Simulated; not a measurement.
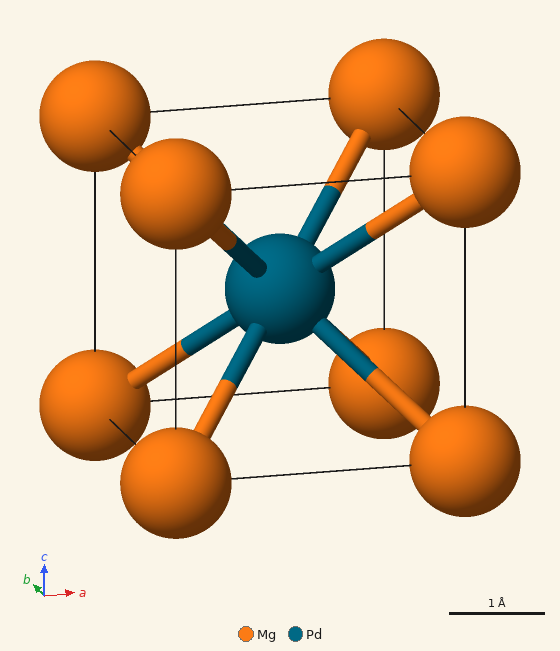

The starting point is a symmetric starting cell of MgPd. The picture is a ball-and-stick view of the cell of the calculation, seen slightly off an axis.

Method: DFT PBE, scalar-relativistic, plane waves, PAW. Set-up: plane-wave cutoff 420 eV; k-point mesh 14 × 14 × 14; occupations gaussian; smearing width 0.1 eV; no spin polarisation.

Now this is done to it. All lengths are scaled by −0.6 % (volume −1.9 %), the atoms keeping their fractional coordinates. No relaxation follows. The starting cell wasn't computed here and needn't be at equilibrium, so pressure and forces aren't due to the change alone.

Input file:
```yaml
crystal:
  lattice:
    - [3.139934, 0.0, 0.0]
    - [0.0, 3.139934, 0.0]
    - [0.0, 0.0, 3.139934]
  atoms:
    - { symbol: Mg, position: [0.0, 0.0, 0.0] }
    - { symbol: Pd, position: [0.5, 0.5, 0.5] }
basis:
  ecutwfc: 420
kpoints:
  mp_grid: { grid: [14, 14, 14] }
hamiltonian:
  xc: pbe
scf:
  occupations: { method: gaussian, width: 0.1 }
output:
  forces: true
  stress: true
  eigenvalues: true
  populations: true
```

### Predict the response.

The pressure is 4.5 GPa (not all of it need come from the change, since the unchanged cell can be under pressure at this level too). All forces vanish by symmetry. Among the bonded contacts that change: Mg–Pd 2.737 → 2.719 Å. The space group stays Pm-3m (No. 221).

Time and hardware: the PBE single point behind this (2 atoms in its input) took 4.6 s (wall time) on one thread (processor not recorded). The program was a development build.
